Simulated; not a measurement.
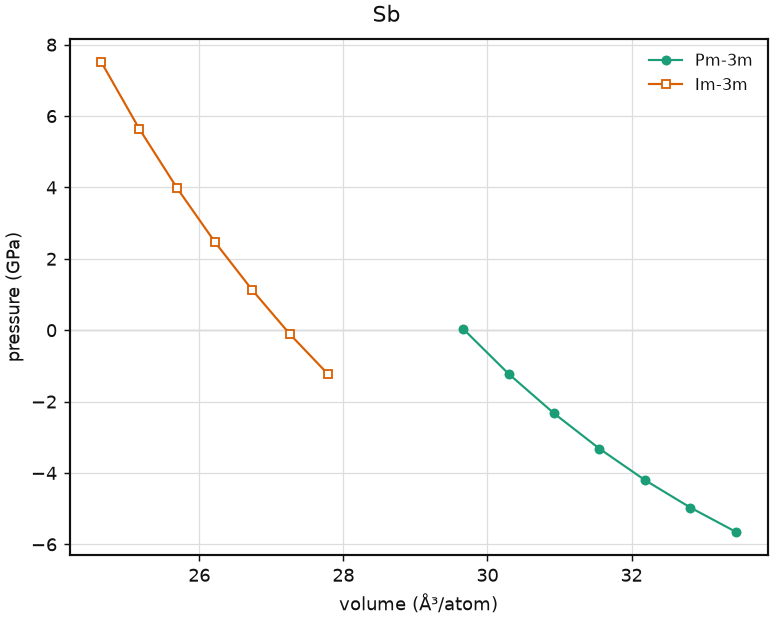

How it was computed, with an electronic-structure code: plane-wave DFT, no spin polarisation; energies at scaled volumes of the given cell, shape and fractions fixed, counted from the fit's minimum, third-order Birch-Murnaghan fit. Level: r2SCAN.

occupations Fermi–Dirac; smearing width 0.05 eV; potentials built-in PAW; wave cutoff 500 eV; density cutoff 2000 eV.

Figure. Pressure against volume, with one curve for each structure, for Sb.

Settings that differ: Pm-3m: k mesh 8×8×8; Im-3m: k mesh 10×10×10.

The fitted equilibrium volumes, smallest first, are Im-3m 27.211, Pm-3m 29.682 Å³/atom. The fitted bulk moduli, smallest first, are Im-3m 61.5, Pm-3m 62.8 GPa. For Pm-3m, the pressure falls from 0.04 GPa at volume 29.66 Å³/atom to −5.65 GPa at 33.45 Å³/atom. For Im-3m, the pressure falls from 7.51 GPa at volume 24.64 Å³/atom to −1.23 GPa at 27.79 Å³/atom, and changes sign near 27.21 Å³/atom.

Caveats: the fit and the printed pressures may not fully agree, or the minimum may lie near the end of the range (Pm-3m).

Time and hardware: of two timed runs behind this (r2SCAN equation of state), the shorter took 21 s of wall time and the longer 59 s, on 2 threads of Intel Xeon at 2.5 GHz (Skylake/Cascade Lake). The hosts were shared, and the program was a development build.
